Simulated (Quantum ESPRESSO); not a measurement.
# Run report: IrO$_{2}$, single-point calculation (part 1 of 3)

IrO$_{2}$ (P4₂/mnm, 6 atoms in the cell), computed with Kohn-Sham DFT of a periodic cell, PBE, DFT+U, GBRV 1.5 PBE, spin-polarised (Quantum ESPRESSO 7.5).

The structure derives from an entry of the Crystallography Open Database.

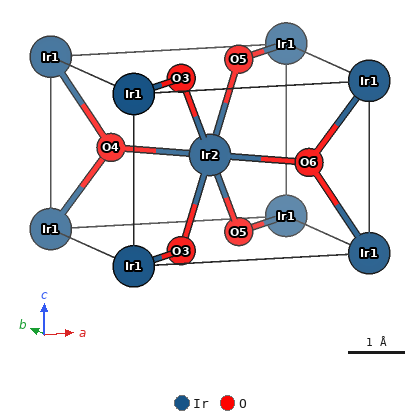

Figure 1. The structure as given in the input (ball-and-stick view of the cell of the calculation, seen slightly off an axis; atoms are numbered from 1 in the order of the input). An atom can appear more than once, as a periodic image.

## The input
```
&CONTROL
  calculation = 'scf'
  prefix = 'pwscf'
  outdir = './tmp'
  pseudo_dir = './pseudo'
  tprnfor = .true.
  disk_io = 'nowf'
/
&SYSTEM
  ibrav = 0
  nat = 6
  ntyp = 2
  ecutwfc = 45
  ecutrho = 360
  nbnd = 40
  occupations = 'smearing'
  smearing = 'gaussian'
  degauss = 0.00367493
  nspin = 2
  starting_magnetization(1) = 0.3333
  starting_magnetization(2) = 0
  nosym = .true.
/
&ELECTRONS
  conv_thr = 1.5d-06
  electron_maxstep = 100
  mixing_beta = 0.7
  mixing_ndim = 20
  startingpot = 'file'
  mixing_fixed_ns = 8
/
ATOMIC_SPECIES
Ir   192.2170 ir_pbe_v1.2.uspp.F.UPF
O     15.9990 o_pbe_v1.2.uspp.F.UPF
CELL_PARAMETERS angstrom
   4.4990002600    0.0000000000    0.0000000000
   0.0000000000    4.4990002600    0.0000000000
   0.0000000000    0.0000000000    3.1460001800
ATOMIC_POSITIONS crystal
Ir     0.0000000000    0.0000000000    0.0000000000
Ir     0.5000000000    0.5000000000    0.5000000000
O      0.3110000000    0.3110000000    0.0000000000
O      0.1890000000    0.8110000000    0.5000000000
O      0.6890000000    0.6890000000    0.0000000000
O      0.8110000000    0.1890000000    0.5000000000
K_POINTS automatic
2 2 3 0 0 0
HUBBARD {ortho-atomic}
U Ir-5d 4.0
```

## File start.in
```
&CONTROL
  calculation = 'scf'
  prefix = 'pwscf'
  outdir = './tmp'
  pseudo_dir = './pseudo'
  disk_io = 'nowf'
/
&SYSTEM
  ibrav = 0
  nat = 6
  ntyp = 2
  ecutwfc = 45
  ecutrho = 360
  nbnd = 40
  occupations = 'smearing'
  smearing = 'gaussian'
  degauss = 0.00367493
  nspin = 2
  starting_magnetization(1) = 0.3333
  starting_magnetization(2) = 0
  nosym = .true.
/
&ELECTRONS
  conv_thr = 1.5d-06
  electron_maxstep = 1
  mixing_beta = 0.7
  mixing_ndim = 20
  scf_must_converge = .false.
/
ATOMIC_SPECIES
Ir   192.2170 ir_pbe_v1.2.uspp.F.UPF
O     15.9990 o_pbe_v1.2.uspp.F.UPF
CELL_PARAMETERS angstrom
   4.4990002600    0.0000000000    0.0000000000
   0.0000000000    4.4990002600    0.0000000000
   0.0000000000    0.0000000000    3.1460001800
ATOMIC_POSITIONS crystal
Ir     0.0000000000    0.0000000000    0.0000000000
Ir     0.5000000000    0.5000000000    0.5000000000
O      0.3110000000    0.3110000000    0.0000000000
O      0.1890000000    0.8110000000    0.5000000000
O      0.6890000000    0.6890000000    0.0000000000
O      0.8110000000    0.1890000000    0.5000000000
K_POINTS automatic
2 2 3 0 0 0
HUBBARD {ortho-atomic}
U Ir-5d 4.0
```

Launched with:
```bash
OMP_NUM_THREADS=1 mpirun -n 2 pw.x -in start.in > start.out
cp occup.txt tmp/pwscf.save/occup.txt
OMP_NUM_THREADS=1 mpirun -n 2 pw.x -in pw.in > pw.out
```

## Output
```
This program is part of the open-source Quantum ESPRESSO suite
     for quantum simulation of materials; please cite
         "P. Giannozzi et al., J. Phys.:Condens. Matter 21 395502 (2009);
         "P. Giannozzi et al., J. Phys.:Condens. Matter 29 465901 (2017);
         "P. Giannozzi et al., J. Chem. Phys. 152 154105 (2020);
          URL
     in publications or presentations arising from this work. More details at

     Subspace diagonalization in iterative solution of the eigenvalue problem:
     a serial algorithm will be used

     --------------------
     sticks:   dense  smooth     PW     G-vecs:    dense   smooth      PW
     Min        1038     520    151                24802     8768    1414
     Max        1039     521    154                24805     8769    1415
     Sum        2077    1041    305                49607    17537    2829

     Using Slab Decomposition

     bravais-lattice index     =            0
     lattice parameter (alat)  =       8.5019  a.u.
     unit-cell volume          =     429.7218 (a.u.)^3
     number of atoms/cell      =            6
     number of atomic types    =            2
     number of electrons       =        54.00
     number of Kohn-Sham states=           40
     kinetic-energy cutoff     =      45.0000  Ry
     charge density cutoff     =     360.0000  Ry
     scf convergence threshold =      1.5E-06
     mixing beta               =       0.7000
     number of iterations used =           20  plain     mixing
     Exchange-correlation= SLA  PW   PBE  PBE
                           (   1   4   3   4   0   0   0)
     Hubbard projectors: ortho-atomic
     Hubbard parameters of DFT+U (Dudarev formulation) in eV:
     U(Ir-5d) =  4.0000

     Internal variables: lda_plus_u =T, lda_plus_u_kind = 0

     Internal variables: orbital_resolved =F, hub_pot_fix =F, apply_U = F

     celldm(1)=   8.501878  celldm(2)=   0.000000  celldm(3)=   0.000000
     celldm(4)=   0.000000  celldm(5)=   0.000000  celldm(6)=   0.000000

     crystal axes: (cart. coord. in units of alat)
               a(1) = (   1.000000   0.000000   0.000000 )
               a(2) = (   0.000000   1.000000   0.000000 )
               a(3) = (   0.000000   0.000000   0.699267 )

     reciprocal axes: (cart. coord. in units 2 pi/alat)
               b(1) = (  1.000000  0.000000  0.000000 )
               b(2) = (  0.000000  1.000000  0.000000 )
               b(3) = (  0.000000  0.000000  1.430070 )

     PseudoPot. # 1 for Ir read from file:
     ir_pbe_v1.2.uspp.F.UPF
     Pseudo is Ultrasoft + core correction, Zval = 15.0
     Generated by new atomic code, or converted to UPF format
     Using radial grid of  983 points,  7 beta functions with:
                l(1) =   0
                l(2) =   0
                l(3) =   1
                l(4) =   1
                l(5) =   1
                l(6) =   2
                l(7) =   2
     Q(r) pseudized with  8 coefficients,  rinner =    1.400   1.400   1.400
                                                       1.400   1.400

     PseudoPot. # 2 for O  read from file:
     o_pbe_v1.2.uspp.F.UPF
     Pseudo is Ultrasoft + core correction, Zval =  6.0
     Generated by new atomic code, or converted to UPF format
     Using radial grid of  737 points,  5 beta functions with:
                l(1) =   0
                l(2) =   0
                l(3) =   1
                l(4) =   1
                l(5) =   2
     Q(r) pseudized with  8 coefficients,  rinner =    0.900   0.900   0.900
                                                       0.900   0.900

     atomic species   valence    mass     pseudopotential
     Ir               15.00   192.21700     Ir( 1.00)
     O                 6.00    15.99900     O ( 1.00)

     Starting magnetic structure
     atomic species   magnetization
     Ir              0.333
     O               0.000

     No symmetry found

   Cartesian axes

     site n.     atom                  positions (alat units)
         1        Ir     tau(   1) = (   0.0000000   0.0000000   0.0000000  )
         2        Ir     tau(   2) = (   0.5000000   0.5000000   0.3496333  )
         3        O      tau(   3) = (   0.3110000   0.3110000   0.0000000  )
         4        O      tau(   4) = (   0.1890000   0.8110000   0.3496333  )
         5        O      tau(   5) = (   0.6890000   0.6890000   0.0000000  )
         6        O      tau(   6) = (   0.8110000   0.1890000   0.3496333  )

     number of k points=     8  Gaussian smearing, width (Ry)=  0.0037
                       cart. coord. in units 2pi/alat
        k(    1) = (   0.0000000   0.0000000   0.0000000), wk =   0.0833333
        k(    2) = (   0.0000000   0.0000000   0.4766900), wk =   0.1666667
        k(    3) = (   0.0000000  -0.5000000   0.0000000), wk =   0.0833333
        k(    4) = (   0.0000000  -0.5000000   0.4766900), wk =   0.1666667
        k(    5) = (  -0.5000000   0.0000000   0.0000000), wk =   0.0833333
        k(    6) = (  -0.5000000   0.0000000   0.4766900), wk =   0.1666667
        k(    7) = (  -0.5000000  -0.5000000   0.0000000), wk =   0.0833333
        k(    8) = (  -0.5000000  -0.5000000   0.4766900), wk =   0.1666667

     Dense  grid:    49607 G-vectors     FFT dimensions: (  54,  54,  36)

     Smooth grid:    17537 G-vectors     FFT dimensions: (  40,  40,  25)

     Check: negative core charge=   -0.000001
     Generating pointlists ...
     new r_m :   0.1814 (alat units)  1.5425 (a.u.) for type    1
     new r_m :   0.1814 (alat units)  1.5425 (a.u.) for type    2

     The initial density is read from file :
     ./tmp/pwscf.save/charge-density

     negative rho (up, down):  3.342E-01 2.218E-01
     Number of Hubbard iterations with fixed ns =  8

     STARTING HUBBARD OCCUPATIONS:

     =================== HUBBARD OCCUPATIONS ===================
     ------------------------ ATOM    1 ------------------------
     Tr[ns(  1)] (up, down, total) =   5.00000  0.00000  5.00000
     Atomic magnetic moment for atom   1 =   5.00000
     SPIN  1
     eigenvalues:
       1.000  1.000  1.000  1.000  1.000
     eigenvectors (columns):
       1.000  0.000  0.000  0.000  0.000
       0.000  1.000  0.000  0.000  0.000
       0.000  0.000  1.000  0.000  0.000
       0.000  0.000  0.000  1.000  0.000
       0.000  0.000  0.000  0.000  1.000
     occupation matrix ns (before diag.):
       1.000  0.000  0.000  0.000  0.000
       0.000  1.000  0.000  0.000  0.000
       0.000  0.000  1.000  0.000  0.000
       0.000  0.000  0.000  1.000  0.000
       0.000  0.000  0.000  0.000  1.000
     SPIN  2
     eigenvalues:
       0.000  0.000  0.000  0.000  0.000
     eigenvectors (columns):
       1.000  0.000  0.000  0.000  0.000
       0.000  1.000  0.000  0.000  0.000
       0.000  0.000  1.000  0.000  0.000
       0.000  0.000  0.000  1.000  0.000
       0.000  0.000  0.000  0.000  1.000
     occupation matrix ns (before diag.):
       0.000  0.000  0.000  0.000  0.000
       0.000  0.000  0.000  0.000  0.000
       0.000  0.000  0.000  0.000  0.000
       0.000  0.000  0.000  0.000  0.000
       0.000  0.000  0.000  0.000  0.000
     ------------------------ ATOM    2 ------------------------
     Tr[ns(  2)] (up, down, total) =   5.00000  0.00000  5.00000
     Atomic magnetic moment for atom   2 =   5.00000
     SPIN  1
     eigenvalues:
       1.000  1.000  1.000  1.000  1.000
     eigenvectors (columns):
       1.000  0.000  0.000  0.000  0.000
       0.000  1.000  0.000  0.000  0.000
       0.000  0.000  1.000  0.000  0.000
       0.000  0.000  0.000  1.000  0.000
       0.000  0.000  0.000  0.000  1.000
     occupation matrix ns (before diag.):
       1.000  0.000  0.000  0.000  0.000
       0.000  1.000  0.000  0.000  0.000
       0.000  0.000  1.000  0.000  0.000
       0.000  0.000  0.000  1.000  0.000
       0.000  0.000  0.000  0.000  1.000
     SPIN  2
     eigenvalues:
       0.000  0.000  0.000  0.000  0.000
     eigenvectors (columns):
       1.000  0.000  0.000  0.000  0.000
       0.000  1.000  0.000  0.000  0.000
       0.000  0.000  1.000  0.000  0.000
       0.000  0.000  0.000  1.000  0.000
       0.000  0.000  0.000  0.000  1.000
     occupation matrix ns (before diag.):
       0.000  0.000  0.000  0.000  0.000
       0.000  0.000  0.000  0.000  0.000
       0.000  0.000  0.000  0.000  0.000
       0.000  0.000  0.000  0.000  0.000
       0.000  0.000  0.000  0.000  0.000

     Number of occupied Hubbard levels =   10.0000

     Atomic wfc used for Hubbard projectors are orthogonalized

     Starting wfcs are   40 randomized atomic wfcs

     Self-consistent Calculation

     iteration #  1     ecut=    45.00 Ry     beta= 0.70
     Davidson diagonalization with overlap
     ethr =  1.00E-05,  avg # of iterations = 14.0

     =================== HUBBARD OCCUPATIONS ===================
     ------------------------ ATOM    1 ------------------------
     Tr[ns(  1)] (up, down, total) =   4.75770  4.58865  9.34634
     Atomic magnetic moment for atom   1 =   0.16905
     SPIN  1
     eigenvalues:
       0.920  0.923  0.966  0.972  0.977
     eigenvectors (columns):
      -0.580 -0.000  0.000  0.000 -0.815
      -0.000  0.707 -0.000 -0.707 -0.000
       0.000 -0.707 -0.000 -0.707 -0.000
      -0.000  0.000  1.000 -0.000  0.000
       0.815  0.000  0.000  0.000 -0.580
     occupation matrix ns (before diag.):
       0.958 -0.000  0.000 -0.000  0.027
      -0.000  0.947  0.024 -0.000  0.000
       0.000  0.024  0.947  0.000 -0.000
      -0.000 -0.000  0.000  0.966  0.000
       0.027  0.000 -0.000  0.000  0.939
     SPIN  2
     eigenvalues:
       0.846  0.864  0.949  0.960  0.969
     eigenvectors (columns):
      -0.591  0.000  0.000  0.000 -0.807
      -0.000 -0.707  0.000  0.707  0.000
       0.000  0.707  0.000  0.707  0.000
      -0.000 -0.000  1.000 -0.000  0.000
       0.807 -0.000  0.000  0.000 -0.591
     occupation matrix ns (before diag.):
       0.926 -0.000  0.000 -0.000  0.059
      -0.000  0.912  0.048 -0.000  0.000
       0.000  0.048  0.912  0.000 -0.000
      -0.000 -0.000  0.000  0.949  0.000
       0.059  0.000 -0.000  0.000  0.889
     ------------------------ ATOM    2 ------------------------
     Tr[ns(  2)] (up, down, total) =   4.75768  4.58855  9.34623
     Atomic magnetic moment for atom   2 =   0.16913
     SPIN  1
     eigenvalues:
       0.920  0.923  0.966  0.972  0.977
     eigenvectors (columns):
       0.580 -0.000 -0.000  0.000  0.815
       0.000  0.707 -0.000  0.707 -0.000
       0.000  0.707  0.000 -0.707  0.000
      -0.000 -0.000 -1.000 -0.000 -0.000
       0.815 -0.000  0.000 -0.000 -0.580
     occupation matrix ns (before diag.):
       0.958 -0.000  0.000 -0.000 -0.027
      -0.000  0.947 -0.024  0.000 -0.000
       0.000 -0.024  0.947  0.000  0.000
      -0.000  0.000  0.000  0.966  0.000
      -0.027 -0.000  0.000  0.000  0.939
     SPIN  2
     eigenvalues:
       0.846  0.864  0.949  0.960  0.969
     eigenvectors (columns):
       0.591  0.000  0.000  0.000 -0.807
      -0.000  0.707  0.000 -0.707 -0.000
      -0.000  0.707 -0.000  0.707  0.000
       0.000 -0.000 -1.000 -0.000  0.000
       0.807  0.000  0.000 -0.000  0.591
     occupation matrix ns (before diag.):
       0.926  0.000  0.000 -0.000 -0.059
       0.000  0.912 -0.048  0.000  0.000
       0.000 -0.048  0.912  0.000  0.000
      -0.000  0.000  0.000  0.949 -0.000
      -0.059  0.000  0.000 -0.000  0.889

     Number of occupied Hubbard levels =   18.6926

     RESET ns to initial values (iter <= mixing_fixed_ns)

     negative rho (up, down):  2.324E-02 6.962E-03

     total energy              =    -451.25760224 Ry
     estimated scf accuracy    <      55.75953576 Ry

     total magnetization       =     0.33 Bohr mag/cell
     absolute magnetization    =     0.86 Bohr mag/cell

     iteration #  2     ecut=    45.00 Ry     beta= 0.70
     Davidson diagonalization with overlap
     ethr =  1.00E-02,  avg # of iterations =  3.4

     RESET ns to initial values (iter <= mixing_fixed_ns)

     negative rho (up, down):  3.909E-02 2.213E-02

     total energy              =    -485.64991282 Ry
     estimated scf accuracy    <      98.79301347 Ry

     total magnetization       =     1.17 Bohr mag/cell
     absolute magnetization    =     1.23 Bohr mag/cell

     iteration #  3     ecut=    45.00 Ry     beta= 0.70
     Davidson diagonalization with overlap
     ethr =  1.00E-02,  avg # of iterations =  3.2

     RESET ns to initial values (iter <= mixing_fixed_ns)

     negative rho (up, down):  9.536E-02 5.199E-02
```

Time and hardware: the PBE+U single point behind this (6 atoms in its input) took 1.9 min of wall time on 2 MPI ranks of Arm Neoverse V2. The host was shared with other jobs, which can slow a run.
